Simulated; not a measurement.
CaZn2Sb2

```xyz
5
Lattice="4.2521 0.0000 0.0000 -2.1261 3.6824 0.0000 0.0000 0.0000 6.9537" Properties=species:S:1:pos:R:3 pbc="T T T"
Ca    0.0000    0.0000    0.0000
Zn    0.0000    2.4550    4.3930
Zn    2.1261    1.2275    2.5607
Sb    0.0000    2.4550    1.7262
Sb    2.1261    1.2275    5.2275
```

Space group P-3m1; changed on purpose from its base cell (volume × 0.88, shape and atoms relaxed); computed pressure about 8 GPa in this cell.

These are results of DFT PBEsol, scalar-relativistic, plane waves, PAW, not measurements.

### Predict the valence pseudo-density and electron localisation function between the atoms.

Zn–Sb (2.59 Å): ρ at the midpoint is about 0.4 e/Å³; the ELF reaches about 0.55 near the midpoint.
Ca–Sb (3.00 Å): ρ is about 0.2 e/Å³ halfway, with its minimum of 0.18 e/Å³ about 1.3 Å from Ca; the ELF peaks at about 0.60 in the valence shell of Sb, 1.3 Å from its nucleus, and is about 0.40 at the midpoint.
Zn–Sb (2.67 Å): ρ is about 0.34 e/Å³ halfway; the ELF reaches about 0.50 near the midpoint.

### Does the calculation make it a metal, or give it a gap?

It has no gap at the Fermi level in this calculation.

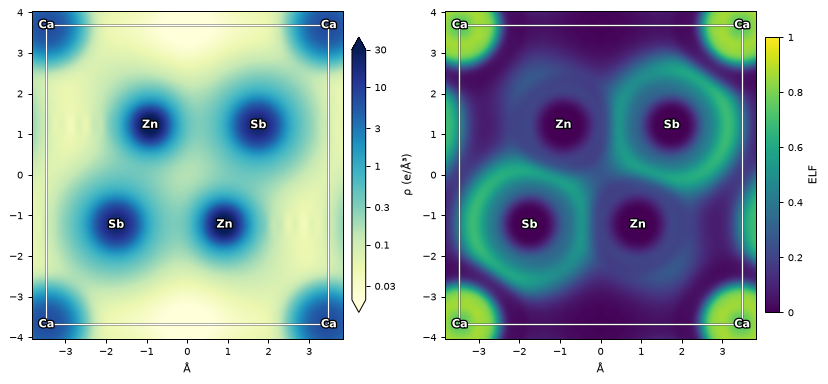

Computed valence pseudo-density and electron localisation function on the (110) plane of the conventional cell, in this order. 

The density is the valence pseudo-density of a PAW calculation; it isn't the true density close to the nuclei.

A run of the PBEsol fixed-volume relaxation behind this (5 atoms in its input) took 2.2 min of wall time on 2 threads of Intel Xeon at 2.5 GHz (Skylake/Cascade Lake), with a peak memory of 0.67 GiB. The command was `dft run input.yaml --threads 2 --pin off --max-ram 5120MiB --backend cpu --events-out ev --progress --plain --runs-dir out`. The host was shared with other jobs. The program was a development build.
